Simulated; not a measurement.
## TaN: geometry relaxation (part 2 of 2)

The same run, continued: TaN (P6₃/mmc, 4 atoms in the cell); DFT PBE, scalar-relativistic, plane waves, PAW, PAW set soft_1, no spin polarisation; cutoff 520 eV, 9×9×4 k-mesh, Gaussian smearing of 0.1 eV. The structure derives from an entry of the Crystallography Open Database.

Geometry of the input (Å; fractional positions):
```
3.0480  0.0000  0.0000
-1.5240  2.6396  0.0000
0.0000  0.0000  4.9180
Ta 0.0000  0.0000  0.0000
Ta 0.0000  0.0000  0.5000
N  0.3333  0.6667  0.2500
N  0.6667  0.3333  0.7500
```

**Log, continued**
```
relax step   7: F+E_penalty+E_count = -20638.19566037 eV  Δ(F+E_penalty+E_count) = -5.338e-3 eV  max|allowed force component| = 1.619e-16 eV/Å  Δτ_max = 0.0000 Å  P = +0.274 GPa  Ω = 43.537 Å³  stress off target by 6.15e-1 GPa  SCF on the basis re-selected at this cell (its energy is not comparable with the rows above)  (6 SCF iters)
basis re-selected at this cell: Δ(F+E_penalty+E_count) = -5.338e-3 eV, ΔP = +0.177 GPa vs the last step (what re-selecting the basis moved, of the pressure what is left beyond the Pulay correction that the steps carried, after the strain that the cell walked since its last selection, with what the two solves' SCF thresholds leave and, on support functions, any second-order correction that the steps lacked; it is no measure of the basis error at this ecutwfc). The dense FFT grid was sized anew with the basis: this SCF ran on 24×24×45 points, the steps before it on 24×24×40, so part of this shift can come from that change (see relax.cell in the input reference). This SCF's stress stands 6.15e-1 GPa from its target on what of the cell is left free (relax.cell.stress_tol is 5.00e-1 GPa) and its largest allowed force component is 1.62e-16 eV/Å (relax.f_tol is 5.00e-2 eV/Å): not within both, so this SCF does not close the relaxation
Crystal: 4 atoms, lattice volume = 43.572 Å³
iter 1 solved again at ethr=3.67e-8 eV; its pass at ethr=3.10e-3 eV (dr2=1.32e-5 eV) is discarded
SCF iter   1: F=—  HF=-20638.195720 eV  |F-HF|=—  |Δ(HF+E_count)|=         —  Δρ=1.72e-4  dr2=1.35e-5  ethr=3.67e-8  ⟨swp⟩=2.3  Hψ=4244  notcnv=0
preconditioner: auto → none  [insulator: Δε(μ)=0.128 eV  Ē_g=10.873 eV  σ=0.100 eV  W_gap=0.64  n_scr=10 (ndim 8)  ℏωp=25.2 eV  f_vac=0.000  D(μ)=0.66/eV (n_scr^D=2)  ε∞_Penn≈6.4]
SCF iter   2: F=—  HF=-20638.195720 eV  |F-HF|=—  |Δ(HF+E_count)|=   8.54e-8  Δρ=4.79e-5  dr2=8.94e-7  ethr=3.67e-8  ⟨swp⟩=2.5  Hψ=1279  notcnv=0
iter 3 did not close the SCF: its close was put off for the readings that it lacked (scf_convergence_deferred on its scf_iter line)
SCF iter   3: F=-20638.195720 eV  HF=-20638.195720 eV  |F-HF|=5.24e-10  |Δ(HF+E_count)|=   2.14e-7  Δρ=9.69e-6  dr2=1.80e-8  ethr=2.48e-9  ⟨swp⟩=2.4  Hψ=1229  notcnv=0
iter 4 did not close the SCF: its close was put off for the readings that it lacked (scf_convergence_deferred on its scf_iter line)
SCF iter   4: F=-20638.195720 eV  HF=-20638.195720 eV  |F-HF|=2.18e-11  |Δ(HF+E_count)|=   4.33e-9  Δρ=1.19e-6  dr2=2.64e-10  ethr=5.00e-11  ⟨swp⟩=2.3  Hψ=1302  notcnv=0
iter 5 did not close the SCF: its close was put off for the readings that it lacked (scf_convergence_deferred on its scf_iter line)
SCF iter   5: F=-20638.195720 eV  HF=-20638.195720 eV  |F-HF|=3.64e-12  |Δ(HF+E_count)|=  7.28e-11  Δρ=1.45e-7  dr2=4.57e-12  ethr=1.00e-12  ⟨swp⟩=2.1  Hψ=1294  notcnv=0
SCF iter   6: F=-20638.195720 eV  HF=-20638.195720 eV  |F-HF|=7.28e-12  |Δ(HF+E_count)|=    0.00e0  Δρ=1.95e-8  dr2=1.06e-13  ethr=1.00e-12  ⟨swp⟩=1.0  Hψ=2016  notcnv=0
SCF 8 converged in 6 iterations: F = -20638.195720 eV  dr2 = 1.06e-13
relax step   8: F+E_penalty+E_count = -20638.19571998 eV  Δ(F+E_penalty+E_count) = -5.961e-5 eV  max|allowed force component| = 1.480e-16 eV/Å  Δτ_max = 0.0000 Å  P = -0.013 GPa  Ω = 43.572 Å³  energy of the carried Pulay correction = -3.940e-6 eV  (6 SCF iters, dr2 threshold 4.00e-7 eV, accepted)
iter 1 solved again at ethr=1.56e-8 eV; its pass at ethr=3.10e-3 eV (dr2=5.60e-6 eV) is discarded
SCF iter   1: F=—  HF=-20638.195718 eV  |F-HF|=—  |Δ(HF+E_count)|=         —  Δρ=1.03e-6  dr2=5.62e-11  ethr=1.56e-8  ⟨swp⟩=3.6  Hψ=6393  notcnv=0
eigensolver tolerance schedule: the retry pair's looser diagonalisation over-reported the residual by 99541.17 of it (diagonalisation noise at 1.00 of the residual, at the tolerance the schedule requests for it); recorded, not acted on — ethr = c·dr2/N_el stays at c = 1.0e-1
SCF iter   2: F=—  HF=-20638.195724 eV  |F-HF|=—  |Δ(HF+E_count)|=   6.81e-6  Δρ=5.56e-7  dr2=1.93e-11  ethr=1.00e-12  ⟨swp⟩=3.3  Hψ=2070  notcnv=0
iter 3 did not close the SCF: its close was put off for the readings that it lacked (scf_convergence_deferred on its scf_iter line)
SCF iter   3: F=-20638.195724 eV  HF=-20638.195724 eV  |F-HF|=1.09e-11  |Δ(HF+E_count)|=  2.91e-11  Δρ=2.99e-7  dr2=4.32e-12  ethr=1.00e-12  ⟨swp⟩=1.0  Hψ=936  notcnv=0
iter 4 did not close the SCF: its close was put off for the readings that it lacked (scf_convergence_deferred on its scf_iter line)
SCF iter   4: F=-20638.195724 eV  HF=-20638.195724 eV  |F-HF|=3.64e-12  |Δ(HF+E_count)|=  1.09e-11  Δρ=2.54e-8  dr2=8.73e-14  ethr=1.00e-12  ⟨swp⟩=1.0  Hψ=936  notcnv=0
iter 5 did not close the SCF: its close was put off for the readings that it lacked (scf_convergence_deferred on its scf_iter line)
SCF iter   5: F=-20638.195724 eV  HF=-20638.195724 eV  |F-HF|=0.00e0  |Δ(HF+E_count)|=    0.00e0  Δρ=1.32e-8  dr2=2.15e-14  ethr=1.00e-12  ⟨swp⟩=1.0  Hψ=936  notcnv=0
iter 6 did not close the SCF: its close was put off for the readings that it lacked (scf_convergence_deferred on its scf_iter line)
SCF iter   6: F=-20638.195724 eV  HF=-20638.195724 eV  |F-HF|=3.64e-12  |Δ(HF+E_count)|=  3.64e-12  Δρ=4.37e-9  dr2=3.01e-15  ethr=1.00e-12  ⟨swp⟩=1.0  Hψ=936  notcnv=0
SCF iter   7: F=-20638.195724 eV  HF=-20638.195724 eV  |F-HF|=1.09e-11  |Δ(HF+E_count)|=  3.64e-12  Δρ=1.29e-9  dr2=2.70e-16  ethr=1.00e-12  ⟨swp⟩=1.0  Hψ=2016  notcnv=0
SCF 9 converged in 7 iterations: F = -20638.195724 eV  dr2 = 2.70e-16
relax step   9: F+E_penalty+E_count = -20638.19572435 eV  Δ(F+E_penalty+E_count) = -4.369e-6 eV  max|allowed force component| = 1.480e-16 eV/Å  Δτ_max = 0.0000 Å  P = -0.013 GPa  Ω = 43.572 Å³  stress off target by 2.84e-2 GPa  SCF on the basis re-selected at this cell (its energy is not comparable with the rows above)  (7 SCF iters)
```

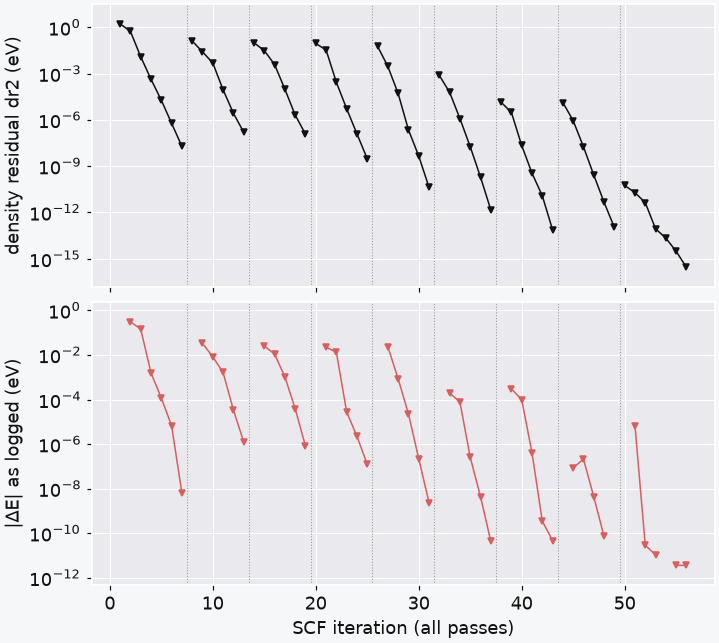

**Figure 1.** Convergence of the self-consistent field: density residual dr2 and size of the energy change against the SCF iteration. The dotted lines part the SCF passes of the relaxation: geometry steps, rejected trials and re-solves on a re-selected basis. The 9 passes take 6 to 7 iterations each, 56 in all.

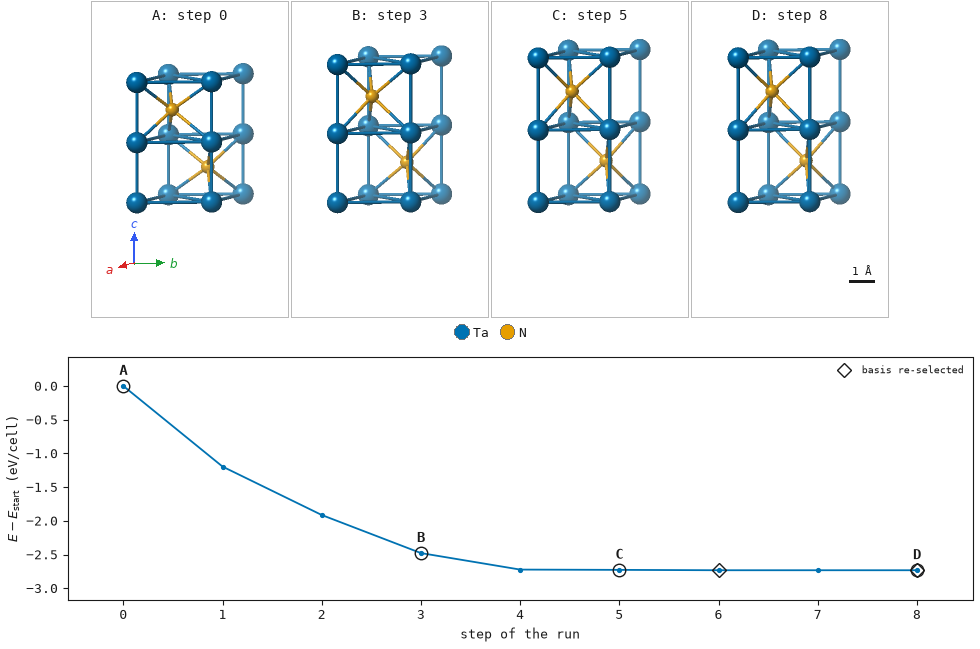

**Figure 2.** Frames of the relaxation (ball-and-stick view of the cell of the calculation, seen at an oblique angle) above the curves, on which the letters mark them (the first geometry is step 0 here and step 1 in the log).

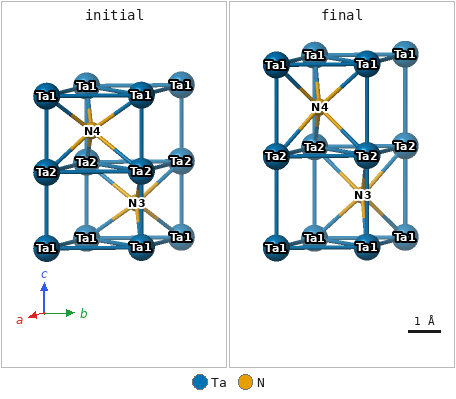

**Figure 3.** Before (left) and after (right) the relaxation, at one scale (ball-and-stick view of the cell of the calculation, seen at an oblique angle). The atoms keep their places relative to the cell (all moves are under 0.005 Å). The drawn cell changes as follows: a = b 3.048 → 2.917 Å (−4.3 %), c 4.918 → 5.912 Å (+20.2 %); the volume changes by +10.1 %. Among the contacts that change: Ta1–Ta2 2.459 → 2.956 Å, Ta1–Ta1 3.048 → 2.917 Å, Ta1–N3 2.147 → 2.241 Å. Among the angles that change: Ta1–N4–Ta2 69.9° → 82.5°, Ta1–N4–Ta1 90.5° → 81.2°, Ta1–N4–Ta2 131.6° → 135.9°. The space group stays P6_3/mmc (No. 194). After 6 geometry steps the energy has fallen by 2.733 eV per cell of the calculation. All forces vanish by symmetry, so only the cell relaxes. The pressure goes from 59.22 to −0.01 GPa. The energy change given includes the shifts at the re-selections in mid-walk, which come without any move. A last SCF at the same geometry on a re-selected plane-wave basis shifts the energy by next to nothing (0.0 meV per cell of the calculation). (Atoms are counted from 1 in the order of the input.)

```
basis re-selected at this cell: Δ(F+E_penalty+E_count) = -4.369e-6 eV, ΔP = -0.000 GPa vs the last step (what re-selecting the basis moved, of the pressure what is left beyond the Pulay correction that the steps carried, after the strain that the cell walked since its last selection, with what the two solves' SCF thresholds leave and, on support functions, any second-order correction that the steps lacked; it is no measure of the basis error at this ecutwfc). This SCF's stress stands 2.84e-2 GPa from its target on what of the cell is left free (relax.cell.stress_tol is 5.00e-1 GPa) and its largest allowed force component is 1.48e-16 eV/Å (relax.f_tol is 5.00e-2 eV/Å): within both
SCF converged after 7 iterations
Free energy (F): -20638.195724 eV
Harris-Foulkes:  -20638.195724 eV  (|F-HF|=1.09e-11)
Internal energy: -20638.192432 eV  (E = F + TS)
E sigma→0 (E₀):  -20638.194078 eV
Entropy (-TS):   -0.003293 eV (-0.823 meV/atom)
Fermi energy:    19.800785 eV
--- Per-component energies (eV) ---
  E_band       = -113.426472
  E_kinetic    = 1046.367747
  E_local      = -1187.510681  (includes V_loc(G=0)·N_el)
  E_nonlocal   = 47.973795
  E_hartree    = 423.253028
  E_xc         = -763.157991
  E_vxc        = -620.533315  (∫ρ·V_xc dr)
  E_paw        = -16865.208240  (= ΣΔE_a)
  E_vpaw       = -246.230099  (= ΣTr[D̂ρ^β])
  E_aug_tail   = 0.000025  (compensation charges beyond the density's cutoff)
  E_ewald      = -3339.910115
  E_smearing   = -0.003293  (= −TS)
  E_closure    = 0.000000  (closes the sum)
  Σ components = -20638.195724   (vs F -20638.195724, Δ=0.00e0)
--- Forces (eV/Å), atoms counted from 1 ---
  atom   1  Ta     0.00000000     0.00000000    -0.00000000
  atom   2  Ta     0.00000000     0.00000000     0.00000000
  atom   3  N      0.00000000    -0.00000000     0.00000000
  atom   4  N      0.00000000     0.00000000     0.00000000
  max |Σ_I F_I| component: 7.89e-31 eV/Å
--- Stress (GPa, compression-positive) ---
       -0.028414       0.000000       0.000000
        0.000000      -0.028414       0.000000
        0.000000       0.000000       0.017504
  P = ⅓ Tr σ = -0.0131 GPa (-0.131 kbar)
--- Band table (eV; the first three rows and the last of 36) ---
  k-point 0: bands = ["-48.5612", "-48.5243", "-15.6345", "-14.8777", "-14.6373", "-14.6373", "-14.5761", "-14.5761", "2.3686", "4.7404", "10.6575", "15.0974", "15.0974", "15.6132", "16.4072", "17.9158", "17.9158", "19.6797", "19.6797", "20.4770", "20.4770", "22.2474", "23.0400", "23.8737", "23.8737", "25.8881"]
  k-point 1: bands = ["-48.5558", "-48.5297", "-15.5297", "-14.9951", "-14.6284", "-14.6284", "-14.5852", "-14.5852", "2.6597", "4.3008", "11.2849", "14.3970", "15.3446", "15.3446", "17.1103", "17.1103", "17.5237", "20.4391", "20.4391", "20.6403", "20.6403", "21.1910", "23.6916", "23.7711", "23.7711", "25.3384"]
  k-point 2: bands = ["-48.5428", "-48.5428", "-15.2687", "-15.2687", "-14.6069", "-14.6069", "-14.6069", "-14.6069", "3.4149", "3.4149", "12.7324", "12.7324", "16.0552", "16.0552", "16.0552", "16.0552", "19.2419", "19.2419", "20.8962", "20.8962", "20.8962", "20.8962", "24.2342", "24.2342", "24.2342", "24.2342"]
  k-point 35: bands = ["-48.4498", "-48.4498", "-15.3506", "-15.3506", "-15.3354", "-15.3354", "-15.0220", "-15.0220", "4.6988", "4.6988", "12.7870", "12.7870", "14.1520", "14.1520", "14.2274", "14.2274", "19.4794", "19.4794", "22.6026", "22.6026", "23.0382", "23.0382", "23.8832", "23.8832", "28.2186", "28.2186"]
--- Relaxed structure (7 steps of the walk, 7 accepted, 2 SCFs on fresh bases) ---
  F+E_penalty+E_count = -20638.19572435 eV   max|allowed force component| = 1.480e-16 eV/Å   (the final SCF, on the basis selected at the relaxed cell)
  cell:  # Å, volume = 43.5718 Å³
    - [2.9171790465616017, 0.0, 0.0]
    - [-1.4585895232808008, 2.5263511617100147, 0.0]
    - [0.0, 0.0, 5.91219019592797]
  atoms:
    - { symbol: Ta, position: [-1.2942222757064682e-35, -8.512191765351515e-35, 4.997085921348371e-35] }
    - { symbol: Ta, position: [-1.259918313520434e-34, -2.0064452018328574e-34, 0.5] }
    - { symbol: N, position: [0.3333333333333333, 0.6666666666666666, 0.25] }
    - { symbol: N, position: [0.6666666666666666, 0.3333333333333333, 0.7500000000000001] }
```

**Trajectory as extended XYZ (Å, eV, eV/Å), 9 frames, from step=1 to step=9**
```
4
Lattice="3.0480 0.0000 0.0000 -1.5240 2.6396 0.0000 0.0000 0.0000 4.9180" Properties=species:S:1:pos:R:3:forces:R:3 step=1 energy=-20635.46306 pressure_GPa=59.22
Ta    0.0000    0.0000    0.0000    0.0000   0.0000   0.0000
Ta    0.0000    0.0000    2.4590    0.0000   0.0000   0.0000
N     0.0000    1.7598    1.2295    0.0000   0.0000   0.0000
N     1.5240    0.8799    3.6885    0.0000   0.0000   0.0000
4
Lattice="3.0734 0.0000 0.0000 -1.5367 2.6617 0.0000 0.0000 0.0000 5.1577" Properties=species:S:1:pos:R:3:forces:R:3 step=2 energy=-20636.65838 pressure_GPa=24.73
Ta    0.0000    0.0000    0.0000    0.0000   0.0000   0.0000
Ta    0.0000    0.0000    2.5788    0.0000   0.0000   0.0000
N     0.0000    1.7744    1.2894    0.0000   0.0000   0.0000
N     1.5367    0.8872    3.8683    0.0000   0.0000   0.0000
4
Lattice="3.0429 0.0000 0.0000 -1.5215 2.6353 0.0000 0.0000 0.0000 5.3972" Properties=species:S:1:pos:R:3:forces:R:3 step=3 energy=-20637.37645 pressure_GPa=10.03
Ta    0.0000    0.0000    0.0000    0.0000   0.0000   0.0000
Ta    0.0000    0.0000    2.6986    0.0000   0.0000   0.0000
N     0.0000    1.7568    1.3493    0.0000   0.0000   0.0000
N     1.5215    0.8784    4.0479    0.0000   0.0000   0.0000
4
Lattice="2.9829 0.0000 0.0000 -1.4914 2.5832 0.0000 0.0000 0.0000 5.6428" Properties=species:S:1:pos:R:3:forces:R:3 step=4 energy=-20637.94122 pressure_GPa=3.77
Ta    0.0000    0.0000    0.0000    0.0000   0.0000   0.0000
Ta    0.0000    0.0000    2.8214    0.0000   0.0000   0.0000
N     0.0000    1.7222    1.4107    0.0000   0.0000   0.0000
N     1.4914    0.8611    4.2321    0.0000   0.0000   0.0000
4
Lattice="2.9100 0.0000 0.0000 -1.4550 2.5201 0.0000 0.0000 0.0000 5.8832" Properties=species:S:1:pos:R:3:forces:R:3 step=5 energy=-20638.18608 pressure_GPa=3.21
Ta    0.0000    0.0000    0.0000    0.0000   0.0000   0.0000
Ta    0.0000    0.0000    2.9416    0.0000   0.0000   0.0000
N     0.0000    1.6801    1.4708    0.0000   0.0000   0.0000
N     1.4550    0.8400    4.4124    0.0000   0.0000   0.0000
4
Lattice="2.9171 0.0000 0.0000 -1.4585 2.5263 0.0000 0.0000 0.0000 5.9079" Properties=species:S:1:pos:R:3:forces:R:3 step=6 energy=-20638.19032 pressure_GPa=0.10
Ta    0.0000    0.0000    0.0000    0.0000   0.0000   0.0000
Ta    0.0000    0.0000    2.9539    0.0000   0.0000   0.0000
N     0.0000    1.6842    1.4770    0.0000   0.0000   0.0000
N     1.4585    0.8421    4.4309    0.0000   0.0000   0.0000
4
Lattice="2.9171 0.0000 0.0000 -1.4585 2.5263 0.0000 0.0000 0.0000 5.9079" Properties=species:S:1:pos:R:3:forces:R:3 step=7 energy=-20638.19566 pressure_GPa=0.27
Ta    0.0000    0.0000    0.0000    0.0000   0.0000   0.0000
Ta    0.0000    0.0000    2.9539    0.0000   0.0000   0.0000
N     0.0000    1.6842    1.4770    0.0000   0.0000   0.0000
N     1.4585    0.8421    4.4309    0.0000   0.0000   0.0000
4
Lattice="2.9172 0.0000 0.0000 -1.4586 2.5264 0.0000 0.0000 0.0000 5.9122" Properties=species:S:1:pos:R:3:forces:R:3 step=8 energy=-20638.19572 pressure_GPa=-0.01
Ta    0.0000    0.0000    0.0000    0.0000   0.0000   0.0000
Ta    0.0000    0.0000    2.9561    0.0000   0.0000   0.0000
N     0.0000    1.6842    1.4780    0.0000   0.0000   0.0000
N     1.4586    0.8421    4.4341    0.0000   0.0000   0.0000
4
Lattice="2.9172 0.0000 0.0000 -1.4586 2.5264 0.0000 0.0000 0.0000 5.9122" Properties=species:S:1:pos:R:3:forces:R:3 step=9 energy=-20638.19572 pressure_GPa=-0.01
Ta    0.0000    0.0000    0.0000    0.0000   0.0000   0.0000
Ta    0.0000    0.0000    2.9561    0.0000   0.0000   0.0000
N     0.0000    1.6842    1.4780    0.0000   0.0000   0.0000
N     1.4586    0.8421    4.4341    0.0000   0.0000   0.0000
```

Cost: the PBE cell relaxation behind this (4 atoms in its input) needed 23 s (wall time) on 2 threads of Arm Neoverse N1, with a peak memory of 0.35 GiB. Launch command: `dft run input.yaml --threads 2 --pin off --max-ram 4096MiB --backend cpu --events-out ev --progress --plain --runs-dir out`. The host was shared, and the program was a development build.
